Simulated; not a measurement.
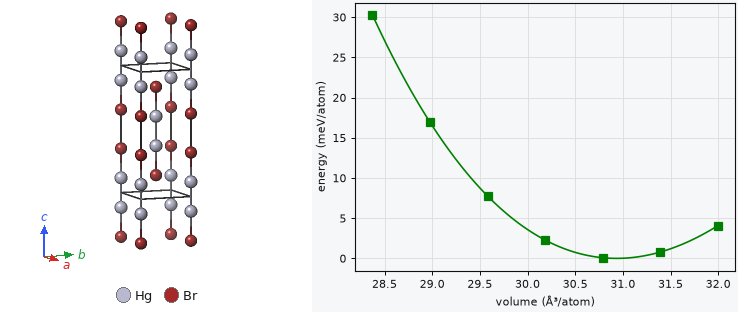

The plot gives the computed energy against volume for HgBr, space group I4/mmm (No. 139). The conventional cell is drawn beside the plot.

Cell as given: a = 6.463 Å, b = 6.463 Å, c = 6.463 Å, α = 137.74°, β = 137.74°, γ = 61.31°; 4 atoms.

How it was computed, with an electronic-structure code: plane-wave DFT, no spin polarisation; energies at scaled volumes of the given cell, shape and fractions fixed, counted from the fit's minimum, third-order Birch-Murnaghan fit. Level: r2SCAN.

- k mesh: 8×8×8
- occupations: Fermi–Dirac
- smearing width: 0.05 eV
- potentials: built-in PAW
- wave cutoff: 500 eV
- density cutoff: 2000 eV

This calculation gives: equilibrium volume 30.93 Å³/atom and bulk modulus 38.3 GPa.

Now the level changes from r2SCAN to LDA. The second calculation uses wave cutoff 420.0 eV. How do these quantities change?

The equilibrium volume falls from 30.93 to 28.57 Å³/atom (−7.6 %) and the bulk modulus rises from 38.3 to 47.1 GPa (+23 %).

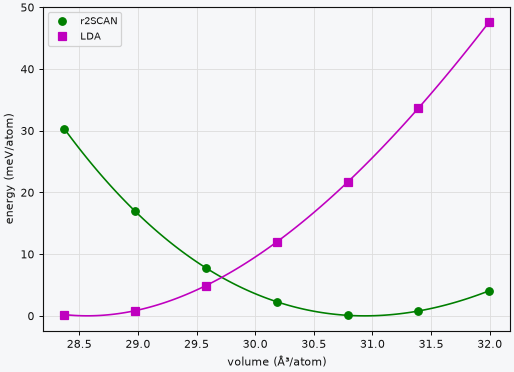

The two results together.

For both, limits of the calculation: spin-orbit coupling left out, heavy elements; the atomic fractions, and in a volume scan the shape, are frozen while scaling, which makes layered, chain and framework solids too stiff.

V0 and the bulk modulus come from third-order Birch–Murnaghan fits.

Wall-clock times with 4 atoms in the input: LDA single point (7 runs), 6.1 to 9.2 s each; r2SCAN single point (7 runs), 15 to 21 s each; LDA equation of state, 53 s; r2SCAN equation of state, 2.1 min. They ran on 2 threads of Arm Neoverse V1. The times give a sense of scale, and aren't a controlled comparison. The hosts were shared, and the program was a development build.
